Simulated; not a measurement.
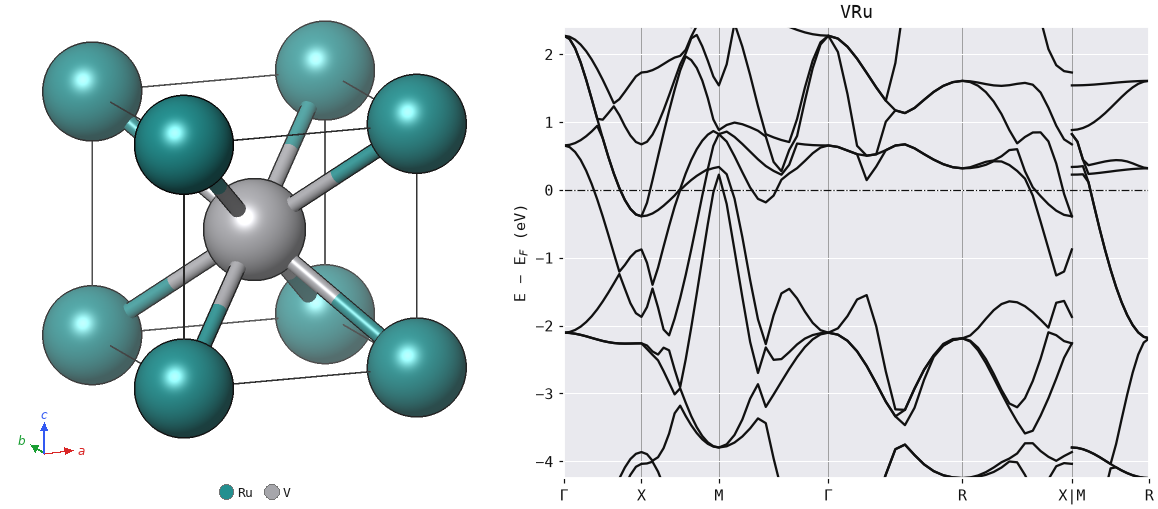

Band structure, beside the structure. Energies are counted from the Fermi level.

Calculation on CsCl-type VRu, space group Pm-3m (No. 221), 2 atoms in the cell; cubic a = 2.990 Å.

PBEsol, built-in PAW, collinear spin, ferromagnetic start that ends with little or no moment, no spin-orbit coupling, 7×7×7 k mesh, 420 eV cutoff, Fermi-Dirac smearing of 0.05 eV.

### Is there a gap at the Fermi level?

A metal: bands cross the Fermi level along this path.

### Which levels at X lie nearest to the Fermi level?

At X the nearest levels lie 0.39 eV below and 0.67 eV above the Fermi level.

The PAW data sets were made with another functional. The k mesh is thin for a metal, so its Fermi level is uncertain. The cell is at −5 GPa in this functional. Bands are joined in order of energy, so crossings between the computed points show as kinks or gaps.

The PBEsol band structure behind this (2 atoms in its input) took 3.5 s of wall time on 2 threads of Arm Neoverse V2, with a peak memory of 0.31 GiB. The host was shared with other jobs. The program was a development build.
